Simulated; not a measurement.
Zn₇S₈: several calculations on one system

**1. Relaxation**

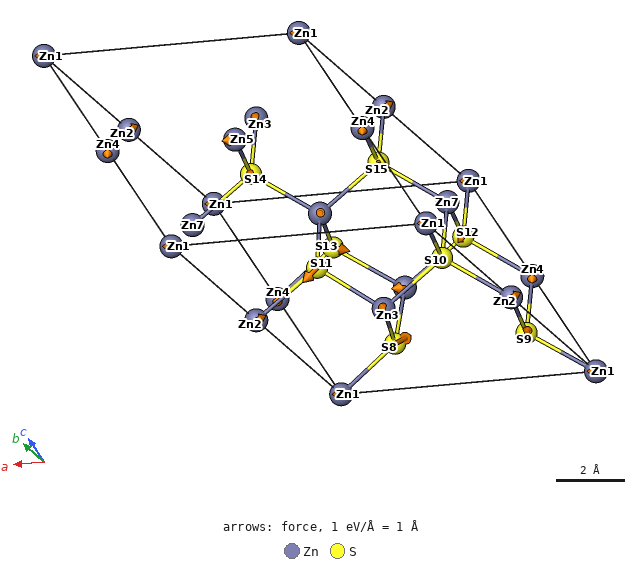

Starting geometry of a defect cell of composition Zn₇S₈ with the computed forces as orange arrows. The picture is a ball-and-stick view of the cell of the calculation, reduced to other axes, seen from a free direction. Lengths and directions refer to the drawn axes.

Case: Zn vacancy (site a), charge +0, atoms relaxed at the host's cell.

These are results of DFT PBE, scalar-relativistic, plane waves, PAW, not measurements. (plane-wave cutoff 420 eV; k-point mesh 2 × 2 × 2; occupations gaussian; smearing width 0.01 eV; collinear spin; atoms relaxed in a fixed cell; force threshold 0.025 eV/Å; at most 45 steps)

What follows when this structure is relaxed?

It isn't relaxed: the largest force vector, on an S atom, is 0.94 eV/Å. The atoms end up moving mostly along the starting forces (cosine between the two patterns 0.85). An S atom moves most: 0.13 Å along [−2 −3 2]. By element the largest moves are S 0.13 Å, Zn 0.07 Å. The lattice vectors keep their values. Some distances before and after: S–Zn 2.441 → 2.336 Å, S–Zn 2.257 → 2.331 Å, S–Zn 2.401 → 2.331 Å, S–Zn 2.280 → 2.331 Å. Bond angles that change, for instance: Zn–S–Zn 116.0° → 109.9°, S–Zn–S 105.8° → 111.1°, Zn–S–Zn 113.7° → 109.9°. After 5 accepted moves (6 points after the start) the energy has fallen by 0.158 eV per cell of the calculation. The largest force component goes from 0.87 to 0.0039 eV/Å. 1 step only repeated the SCF at the same geometry.

Limits of the set-up: the k-point mesh may be coarse for a cell with partly filled bands; the periodic images lie only 7.7 Å apart, so the values are limited by the cell's size.

**2. Relaxation**

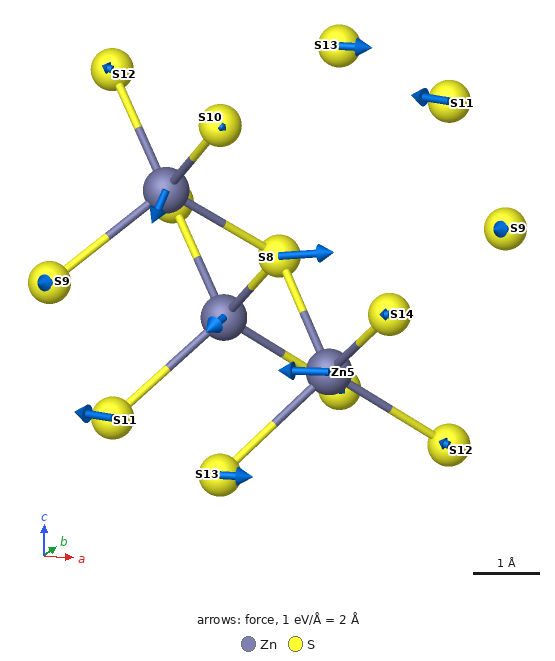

Starting geometry of a defect cell of composition Zn₇S₈ (cell charge −2) with the computed forces as blue arrows. A ball-and-stick model of the atoms within 4.2 Å of the atom that moves most (axes of the conventional cell (4 times the calculation's cell)), seen slightly off an axis. Lengths and directions refer to the drawn axes.

Case: Zn vacancy (site a), charge -2, atoms relaxed at the host's cell.

Level of theory: DFT PBE, scalar-relativistic, plane waves, PAW. Set-up: plane-wave cutoff 420 eV; k-point mesh 2 × 2 × 2; occupations gaussian; smearing width 0.01 eV; collinear spin; atoms relaxed in a fixed cell; force threshold 0.025 eV/Å; at most 45 steps.

### Is this structure relaxed? If not, where do the atoms go?

It isn't relaxed: the largest force vector, on an S atom, is 0.45 eV/Å. The atoms end up moving mostly along the starting forces (cosine between the two patterns 0.93). The atom that moves furthest is an S atom (0.073 Å along [3 1 1]). Largest moves by element: S 0.073 Å, Zn 0.048 Å. The lattice vectors keep their values. Near-neighbour distances that change, for instance: S–Zn 2.348 → 2.313 Å, S–Zn 2.404 → 2.433 Å, S–Zn 2.292 → 2.313 Å, S–Zn 2.321 → 2.313 Å. Among the angles between lasting bonds that change: S–Zn–S 114.2° → 118.5°, Zn–S–Zn 108.5° → 104.6°, S–Zn–S 114.7° → 118.5°. Over 3 geometry steps the energy falls by 73.6 meV per cell of the calculation. The largest force component goes from 0.45 to 0.001 eV/Å. The program noted that the starting moments weren't kept.

Limits of the set-up: the periodic images lie only 7.7 Å apart, so the values are limited by the cell's size; the cell is charged, on a uniform background, and energies carry no finite-size correction.

**3. Defect**

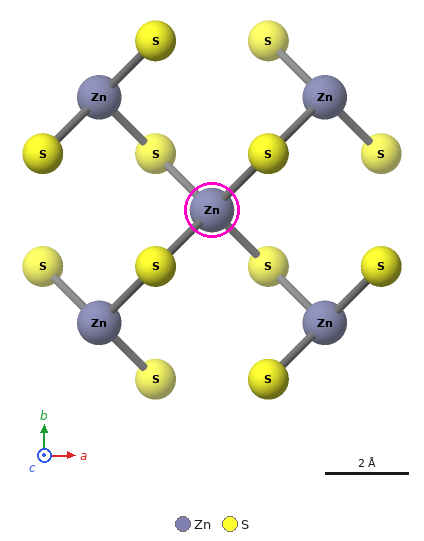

Perfect ZnS. The picture is a ball-and-stick view of the atoms within 4.6 Å of one point, in a slice 4.2 Å thick across the line of sight, seen along the c axis.

All numbers below come from DFT PBE, scalar-relativistic, plane waves, PAW. Settings: plane-wave cutoff 420 eV; k-point mesh 2 × 2 × 2; occupations gaussian; smearing width 0.01 eV; collinear spin. The cell is small and the k-mesh coarse, so the numbers are rough. The axes drawn are those of the host's conventional cell.

A zinc atom is taken out (a vacancy) at the ringed place, in charge state 0. The supercell has 16 sites, and the atoms are relaxed at the host's cell.

Question: Predict the relaxed surroundings of the defect.

Answer: Around the empty Zn site the host had 4 S at 2.36 Å; after relaxation the nearest atoms are 4 S at 2.36 to 2.37 Å. Of the host's atoms, a zinc atom moves furthest from its site, by 0.06 Å.

The relaxed defect, seen from the same direction:

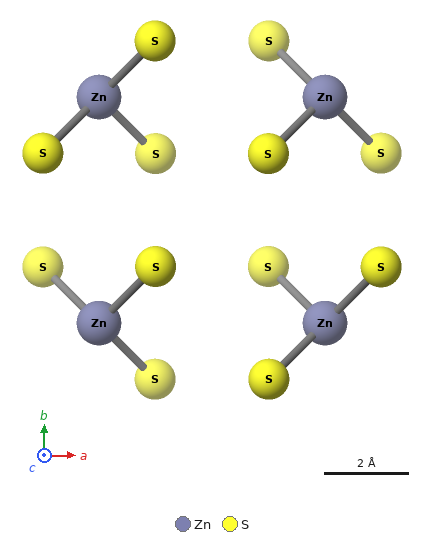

Wall-clock times, where recorded: PBE single point (16 atoms), 11 s; PBE relaxation (2 runs, 15 atoms), 1.8 to 4.6 min each. They ran on 4 threads of AMD EPYC (Zen 3). Launch command: `dft run input.yaml --threads 4 --pin off --max-ram 8192MiB --backend cpu --events-out ev --progress --plain --runs-dir out`. Each time covers all that its run computed. The machines were shared with other jobs. The program was a development build.
